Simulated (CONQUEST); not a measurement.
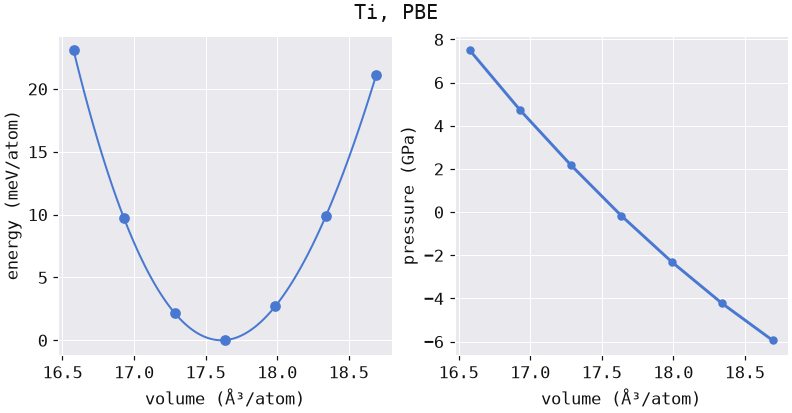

Energy and pressure against volume for Ti, space group P6_3/mmc (No. 194).

A third-order Birch–Murnaghan fit gives V0 = 17.61 Å³/atom, B0 = 111 GPa and B′ = 3.5. The energy is 23.08 meV/atom at volume 16.58 Å³/atom and 21.14 meV/atom at 18.69 Å³/atom; the lowest computed point is at volume 17.64 Å³/atom (0.01 meV/atom), in a single well. The pressure falls from 7.50 GPa at volume 16.58 Å³/atom to −5.94 GPa at 18.69 Å³/atom, and changes sign near 17.61 Å³/atom.

Method: DFT in numerical atomic orbitals with pseudopotentials, no spin polarisation; energies at scaled volumes of the given cell, shape and fractions fixed, counted from the fit's minimum, third-order Birch-Murnaghan fit (CONQUEST 1.3). Level: PBE.

- k mesh: 9×6×5
- occupations: Fermi–Dirac
- smearing width: 0.05 eV
- potentials: PseudoDojo NC PBE
- program settings: basis DZP, grid points 32,60,60

Cell as given: a = 2.950 Å, b = 4.680 Å, c = 5.110 Å, α = 90.00°, β = 90.00°, γ = 90.00°; 4 atoms.

Limits of the calculation: shape and atomic fractions are frozen while scaling, which makes layered, chain and framework solids too stiff.

The PBE equation of state behind this took 14 min of wall time on one thread of Intel Xeon 6975P-C (Granite Rapids). The host was shared with other jobs.
